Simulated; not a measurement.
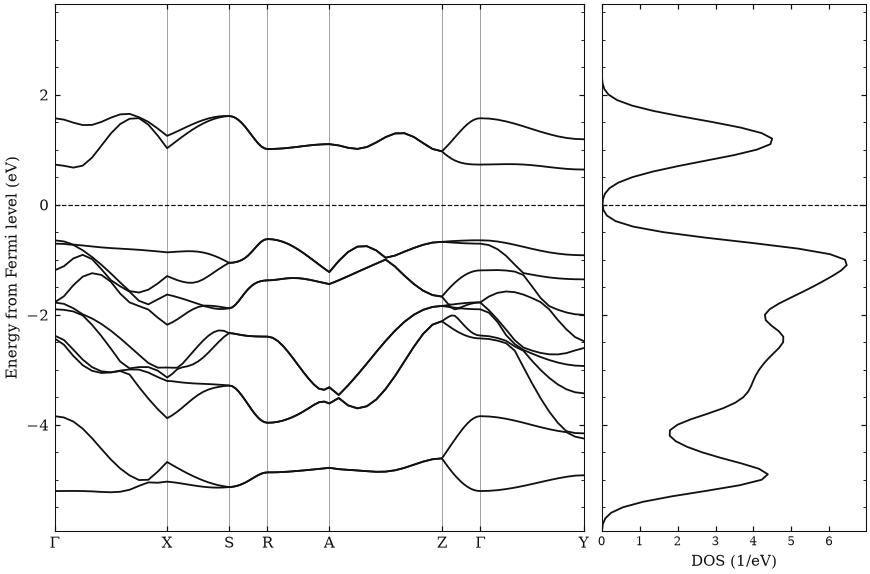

Band structure and density of states of I, space group Cmce, 4 atoms in the primitive cell (a = 4.35 Å, b = 4.35 Å, c = 9.79 Å, α = 90.00°, β = 90.00°, γ = 66.76°). Computed with an electronic-structure code: PBEsol, all-electron LAPW, inner shells corrected to Dirac's equation, no spin polarisation, no spin-orbit coupling, 7×7×3 k mesh, Fermi-Dirac smearing of 0.05 eV. Energies are counted from the Fermi level. The path runs straight from each named point to the next. The DOS curve is built from the levels of the k mesh with Gaussians 0.55 eV wide, which also blur the band edges; ripples of that width can come from the mesh.

The material is gapped. The gap along this path is 1.26 eV and indirect, from the valence-band top at R to the conduction-band bottom at Y; the smallest direct gap is 1.38 eV, at Γ. At Γ the lowest conduction band lies only 0.09 eV higher. At Γ the top valence band lies only 0.02 eV lower. Two bands meet at the valence-band top at R: it is doubly degenerate (spin aside). The top valence band spans 0.6 eV and the lowest conduction band 1.0 eV. The direct gaps are 1.56 eV at Y, 2.67 eV at S and 1.38 eV at Γ.

Spin-orbit coupling is left out, which matters for I. LDA, GGA and most meta-GGA functionals understate gaps. In reduced coordinates of the cell that was run, X is (0.359, −0.359, 0), S is (0, −0.5, 0), R is (0, −0.5, −0.5), A is (0.359, −0.359, −0.5), Z is (0, 0, −0.5) and Y is (−0.5, −0.5, 0).

Run time: the PBEsol band structure behind this (4 atoms in its input) needed 57 s of wall time on 2 threads of AMD EPYC 7R43 (Zen 3), with a peak memory of 0.59 GiB. Command: `dft run input.yaml --threads 2 --pin off --max-ram 8192MiB --backend cpu --events-out ev --progress --plain --runs-dir out`. The host was shared, so the time is rough. The program was a development build.
